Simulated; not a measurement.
# Energy of Ca$_{3}$GeN along a strain of the cell

System: Ca$_{3}$GeN (P4/mmm, 5 atoms in the cell).
Method: DFT r2SCAN, scalar-relativistic, plane waves, PAW, no spin polarisation.

The 7 runs differ only in the geometry, by a strain of the cell at fixed fractional positions. Against run 4, the strain is εxx = η. The structure derives from an entry of the Crystallography Open Database.

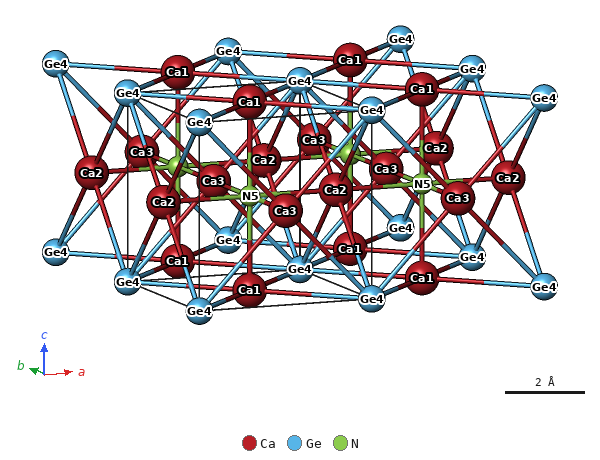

Figure 1. The structure of run 4 (ball-and-stick view of the cell of the calculation, set on other vectors, repeated 2 × 2 × 1, seen slightly off an axis; atoms are numbered from 1 in the order of the input). An atom can appear more than once, as a periodic image.

## Input of run 4
```yaml
crystal:
  lattice:
    - [4.8762325, 0.0, 0.0]
    - [0.0, 4.7573, 0.0]
    - [0.0, 0.0, 4.7573]
  atoms:
    - { symbol: Ca, position: [0.0, 0.5, 0.5] }
    - { symbol: Ca, position: [0.5, 0.0, 0.5] }
    - { symbol: Ca, position: [0.5, 0.5, 0.0] }
    - { symbol: Ge, position: [0.0, 0.0, 0.0] }
    - { symbol: "N", position: [0.5, 0.5, 0.5] }
basis:
  ecutwfc: 500
kpoints:
  mp_grid: { grid: [10, 10, 10] }
hamiltonian:
  xc: r2scan
scf:
  occupations: { method: gaussian, width: 0.15 }
output:
  forces: true
  stress: true
  eigenvalues: true
```

Command:
```bash
dft run input.yaml --threads 1 --pin off --max-ram 2560MiB --backend cpu --events-out ev --progress --plain --runs-dir out
```

Run 5 differs from it as follows:
```diff
-    - [4.8762325, 0.0, 0.0]
+    - [4.995165, 0.0, 0.0]
```

## Results, with one run withheld

```tsv
run	strain parameter η (%)	free energy per atom, from the lowest run given (meV)	pressure (GPa)
1	−12.1951	126.36	10.73
2	−9.7561	70.53	7.95
3	−4.8780	9.91	3.19
4	0.0000	0.00	−0.14
5	2.4390	?	?
6	4.8780	23.54	−2.41
7	7.3171	44.36	−3.25
```

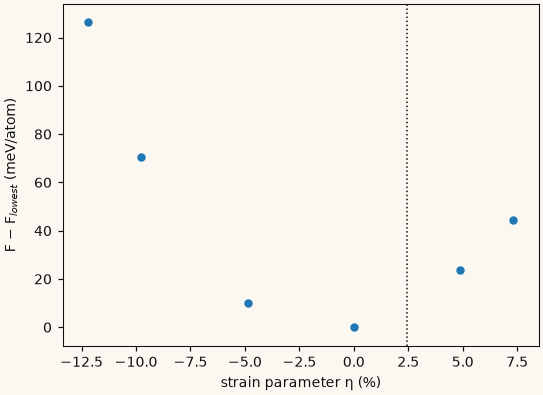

Figure 2. Free energy per atom of the runs given; the dotted line marks run 5.

What should run 5 give?

A cubic polynomial in the coordinate, fitted to the 6 runs given, misses them by at most 0.58 meV per atom. With x = η + 2.4390, it reads F = −0.6522 − 1.9176 x + 0.90067 x² − 0.024027 x³ (meV per atom). At run 5 it gives 8.64 meV per atom, and the run itself gives 8.35. The fit has its minimum at η = −1.3248 %.

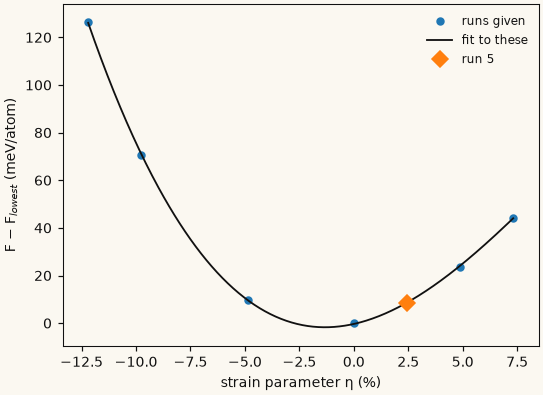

Figure 3. The fit and the withheld run.

## Output, shortened to warnings, some set-up lines, iterations and results (run 5)
```
Basis set: ecut = 500 eV, 2891 PW (Γ), exchange–correlation on 160×144×144 points (64 copies of the dense FFT grid, shifted against one another)
Symmetry: 16 space group operations
k-points: 126 of 1000
Initial density: superposition of atomic densities (neutral atoms: chi_scale 0, normalization atom), corrected by the library's trained network
[...]
SCF iter   1: F=—  HF=-10156.864282 eV  |F-HF|=—  |Δ(HF+E_count)|=         —  Δρ=7.35e-3  dr2=8.84e-2  dr2_τ=8.01e-2  ethr=1.77e-3  ⟨swp⟩=8.1  Hψ=17238  notcnv=0
SCF iter   2: F=—  HF=-10157.039369 eV  |F-HF|=—  |Δ(HF+E_count)|=   1.75e-1  Δρ=4.11e-3  dr2=2.97e-2  dr2_τ=6.30e-4  ethr=1.80e-4  ⟨swp⟩=2.0  Hψ=8059  notcnv=0  defer=131
SCF iter   3: F=—  HF=-10157.033908 eV  |F-HF|=—  |Δ(HF+E_count)|=   5.46e-3  Δρ=1.61e-3  dr2=5.23e-3  dr2_τ=1.20e-4  ethr=6.06e-5  ⟨swp⟩=2.2  Hψ=4784  notcnv=0  defer=131
SCF iter   4: F=—  HF=-10157.033205 eV  |F-HF|=—  |Δ(HF+E_count)|=   7.03e-4  Δρ=7.52e-4  dr2=8.08e-4  dr2_τ=1.28e-4  ethr=1.07e-5  ⟨swp⟩=2.0  Hψ=6373  notcnv=0  defer=131
SCF iter   5: F=—  HF=-10157.033081 eV  |F-HF|=—  |Δ(HF+E_count)|=   1.24e-4  Δρ=3.31e-4  dr2=1.58e-4  dr2_τ=1.67e-5  ethr=1.65e-6  ⟨swp⟩=2.0  Hψ=6354  notcnv=0  defer=131
SCF iter   6: F=—  HF=-10157.033099 eV  |F-HF|=—  |Δ(HF+E_count)|=   1.83e-5  Δρ=1.01e-4  dr2=1.60e-5  dr2_τ=7.40e-7  ethr=3.22e-7  ⟨swp⟩=2.0  Hψ=4333  notcnv=0  defer=131
SCF iter   7: F=—  HF=-10157.033102 eV  |F-HF|=—  |Δ(HF+E_count)|=   2.38e-6  Δρ=4.05e-5  dr2=4.22e-6  dr2_τ=1.92e-7  ethr=3.27e-8  ⟨swp⟩=3.0  Hψ=6645  notcnv=0  defer=127
SCF iter   8: F=—  HF=-10157.033101 eV  |F-HF|=—  |Δ(HF+E_count)|=   4.98e-7  Δρ=8.36e-6  dr2=1.55e-7  dr2_τ=5.40e-9  ethr=8.62e-9  ⟨swp⟩=2.0  Hψ=4378  notcnv=0  defer=127
SCF iter   9: F=-10157.033101 eV  HF=-10157.033101 eV  |F-HF|=3.62e-9  |Δ(HF+E_count)|=   6.80e-8  Δρ=3.60e-6  dr2=2.09e-8  dr2_τ=7.55e-10  ethr=2.04e-10  ⟨swp⟩=9.6  Hψ=16322 …
SCF 1 converged in 9 iterations: F = -10157.033101 eV  dr2 = 2.09e-8
SCF converged after 9 iterations
Free energy (F): -10157.033101 eV
Harris-Foulkes:  -10157.033101 eV  (|F-HF|=3.62e-9)
Internal energy: -10156.993843 eV  (E = F + TS)
E sigma→0 (E₀):  -10157.013472 eV
Entropy (-TS):   -0.039259 eV (-7.852 meV/atom)
Fermi energy:    7.152739 eV
--- Per-component energies (eV) ---
  E_band       = -579.093827
  E_kinetic    = 1075.352615
  E_local      = -4774.207284  (includes V_loc(G=0)·N_el)
  E_nonlocal   = 652.999823
  E_hartree    = 1842.075556
  E_xc         = -539.216522
  E_vxc        = -734.454526  (∫ρ·V_xc dr)
  E_paw        = -4752.879168  (= ΣΔE_a)
  E_vpaw       = -526.665160  (= ΣTr[D̂ρ^β])
  E_aug_tail   = 0.000022  (compensation charges beyond the density's cutoff)
  E_vtau       = 43.730896  (kinetic-family band-sum trace: ∫τ·v_τ [+ j·A + Jᵃ·Aᵃ] dr)
  E_ewald      = -3659.341558
  E_core_change = -1.777326  (= ΣΔE_core)
  E_smearing   = -0.039259  (= −TS)
  E_closure    = 0.000000  (closes the sum)
  Σ components = -10157.033101   (vs F -10157.033101, Δ=0.00e0)
--- Forces (eV/Å), atoms counted from 1 ---
  atom   1  Ca     0.00000000    -0.00000000     0.00000000
  atom   2  Ca     0.00000000     0.00000000     0.00000000
  atom   3  Ca     0.00000000     0.00000000     0.00000000
  atom   4  Ge     0.00000000     0.00000000     0.00000000
  atom   5  N     -0.00000000     0.00000000     0.00000000
  max |Σ_I F_I| component: 1.97e-29 eV/Å
--- Stress (GPa, compression-positive) ---
       -3.567980      -0.000000       0.000000
       -0.000000      -0.295499       0.000000
        0.000000       0.000000      -0.295499
  P = ⅓ Tr σ = -1.3863 GPa (-13.863 kbar)
```

Notes: The cell holds an odd number of electrons but the run has no spin polarisation.

Run times: 7 timed runs behind this (r2SCAN single point; inputs of 5 atoms) took 51 to 64 s of wall time each (median 58 s), on one thread of Arm Neoverse V1. The hosts were shared, so the times are rough. The program was a development build.
